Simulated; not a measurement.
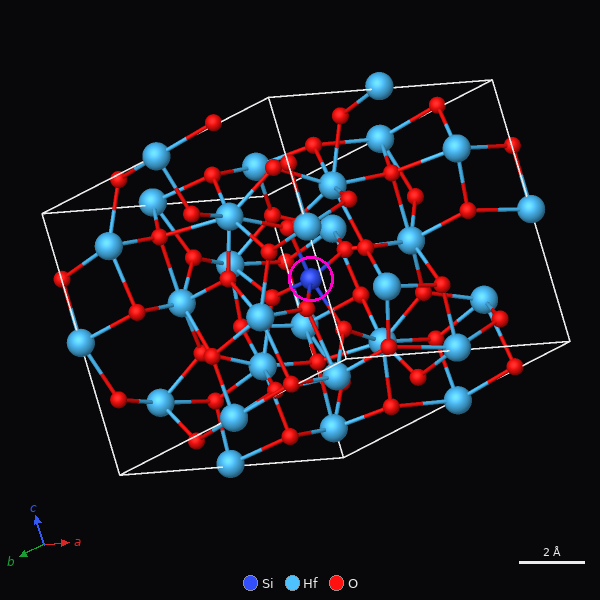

Crystal structure, ball-and-stick style, seen from a general direction. The lines enclose the supercell; boundary atoms appear with their images. The host is HfO2, in a cell of 48 sites, and the cell carries a charge of +1. A ring marks the defect's site.

How does this supercell depart from the perfect host?

Silicon on a hafnium site (a substitutional impurity). It is bonded to five O at about 1.7 to 1.9 Å. Some metal-metal contacts may not be counted.

The initial geometry was a structure listed in the Materials Project, repeated into a supercell with a point defect put in. Earlier steps of the study, as a rule a relaxation of our own, may have changed the cell and positions, so they can lie some per cent off the listed ones. It was set up as input for a calculation with the program.

Timing: the PBE relaxation behind this (48 atoms in its input) was stopped at its time limit after 42 min of wall time on 4 threads of AMD EPYC 7B13 (Zen 3), with a peak memory of 4.2 GiB. The machine was shared with other jobs. The program was a development build.
